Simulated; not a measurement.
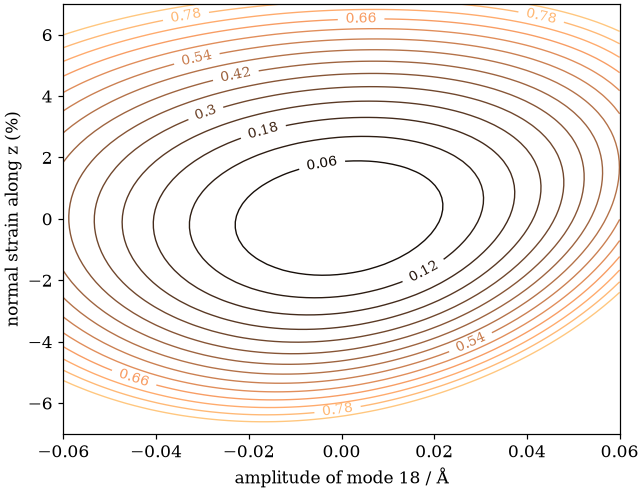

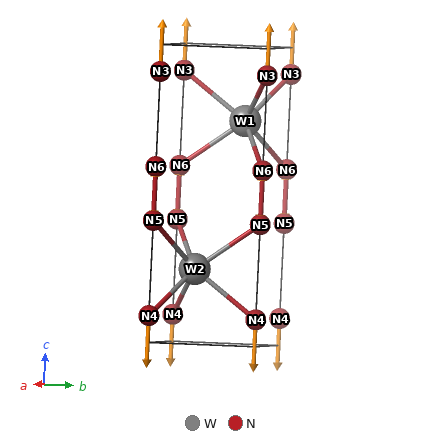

Energy landscape of WN2 (P6_3/mmc, No. 194; 6 atoms in the cell). 
- The energy is mapped over a normal mode and a strain (zone-centre modes of the 6-atom cell of this scan) (x along [1 0 0], y along [1 2 0], z along [0 0 1] of the conventional cell).
- The first coordinate is: amplitude of mode 18 (1094 cm⁻¹), largest displacement in the unstrained cell; the second: normal strain along z.
- Nothing is relaxed (the pattern is fixed in fractional coordinates).
- Grid: 7 × 7 points.
- Points are written as (first, second).
- Energies: eV per cell, counted from the lowest grid point.
- All numbers below come from DFT PBE, scalar-relativistic, plane waves, PAW. Settings: cutoff 520 eV, k-mesh 12×12×4 in the order of the run's cell vectors, gaussian smearing 0.05 eV, no spin polarisation.

The picture shows contour lines labelled in eV (none above 0.84). Between grid points the surface is interpolated. The second picture is the structure at the lowest point

**Where are the wells?**

The lowest grid point is at (0.00 Å, 0.00 %). It is the only kind of minimum in the scanned range. The highest grid point, (0.06 Å, −7.00 %), lies 2.28 eV above the lowest.

Time for the 49 points that were run: 6.2 min on 2 threads of Arm Neoverse N1, with other jobs on the host.

PAW datasets: the set soft_1.
